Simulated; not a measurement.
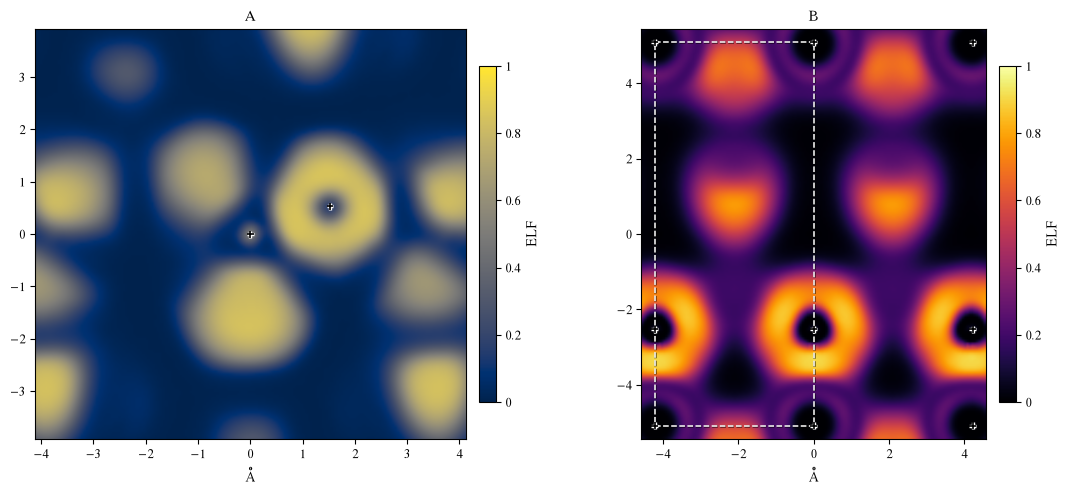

The electron localisation function of 2 systems, each on a plane through atoms (crosses mark nuclei in the plane).

The calculation used an electronic-structure code, DFT, HSE06, plane waves, PAW.

System 1: InP, the (100) plane of the conventional cell. Space group R3m; started from the zincblende prototype, which need not be the ambient phase; changed on purpose from its base cell (epitaxial 111 strain +1.0%).

```
CELL_PARAMETERS angstrom
2.98333 0.00000 -2.98333
-2.98333 2.98333 0.00000
5.87457 5.87457 5.87457
ATOMIC_POSITIONS crystal
In 0.66667 0.33333 0.33250
In 0.33333 0.66667 0.66583
In 0.00000 0.00000 0.99916
P 0.00000 0.00000 0.25084
P 0.66667 0.33333 0.58417
P 0.33333 0.66667 0.91750
```

System 2: SiO₂, the (111) plane of the conventional cell. Space group P3₂21; a structure from a database of computed crystals, not necessarily the ambient phase; started from the database structure prototype, which need not be the ambient phase; changed on purpose from its base cell (hydrostatic strain +3.0%); computed pressure about −3 GPa in this cell.

```xyz
9
Lattice="5.0669 0.0000 0.0000 -2.5334 4.3881 0.0000 0.0000 0.0000 5.5777" Properties=species:S:1:pos:R:3 pbc="T T T"
Si   -1.2429    2.1527    1.8592
Si    1.2906    2.2354    0.0000
Si    2.4857    0.0000    3.7185
O    -0.9903    3.3839    2.8751
O     0.8923    3.5538    4.7343
O     0.0981    1.8385    1.0159
O     1.5431    1.0042    4.5619
O     2.6315    2.5496    0.8434
O     3.4257    0.8343    2.7026
```

Question: Match each panel to its system.

Answer: Panel A is system 2, SiO₂: the plane holds Si and O. Si–O (1.61 Å): the ELF peaks at about 0.85 between the atoms, as expected for a polar covalent bond. Panel B is system 1, InP: the plane holds In and P. In–P (2.56 Å): the ELF peaks at about 0.90 in the valence shell of P, 0.8 Å from its nucleus, and is about 0.55 at the midpoint.

Time and hardware: of two timed runs behind this (HSE06 single point; inputs of 2 to 9 atoms), the shorter needed 56 s of wall time and the longer 63 s, on one NVIDIA H100 GPU, with 2 threads of AMD EPYC 7R13 (Zen 3). The hosts were shared, and the program was a development build.
